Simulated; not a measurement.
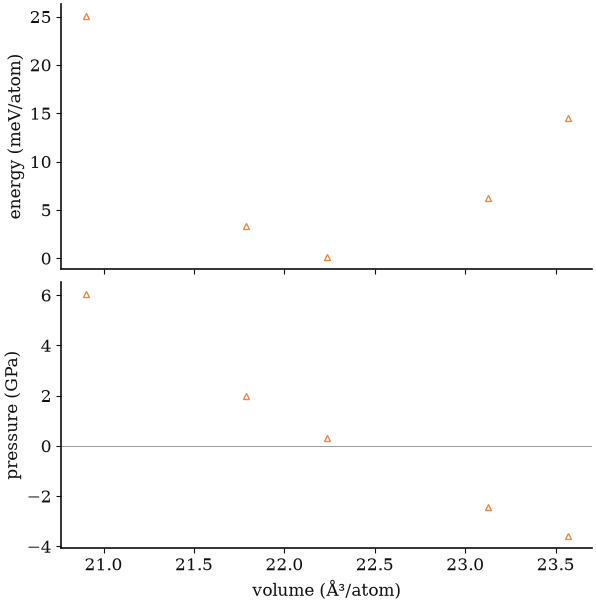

The picture above shows the energy and pressure against volume for Cu, space group P-3m1 (No. 164).

Structure:
```yaml
crystal:
  lattice:
    - [2.50366, 0.00000, 0.00000]
    - [-1.25183, 2.16823, 0.00000]
    - [0.00000, 0.00000, 24.57559]
  atoms:
    - { symbol: Cu, position: [0.33333, 0.66667, 0.71039] }
    - { symbol: Cu, position: [0.66667, 0.33333, 0.54201] }
    - { symbol: Cu, position: [0.00000, 0.00000, 0.62624] }
    - { symbol: Cu, position: [0.33333, 0.66667, 0.45799] }
    - { symbol: Cu, position: [0.66667, 0.33333, 0.28961] }
    - { symbol: Cu, position: [0.00000, 0.00000, 0.37376] }
```

Calculation: plane-wave DFT, no spin polarisation; energies at scaled volumes of the given cell, shape and fractions fixed, counted from the fit's minimum, third-order Birch-Murnaghan fit. Level: PBE with D4.

| setting | value |
| --- | --- |
| k mesh | 12×12×2 |
| occupations | Fermi–Dirac |
| smearing width | 0.02 eV |
| potentials | built-in PAW |
| wave cutoff | 420 eV |
| density cutoff | 1680 eV |

The points at volume 21.35 Å³/atom and 22.68 Å³/atom are left out of the plot. What values does the calculation give there?

```
volume (Å³/atom)  energy (meV/atom)  pressure (GPa)
           21.35              11.40            3.89
           22.68               1.24           -1.12
```

Note: the atomic fractions, and in a volume scan the shape, are frozen while scaling, which makes layered, chain and framework solids too stiff.

A run of the PBE+D4 equation of state behind this (6 atoms in its input) took 3.3 min of wall time on 2 threads of AMD EPYC (Zen 3). The host was shared, so the time is rough. The program was a development build.
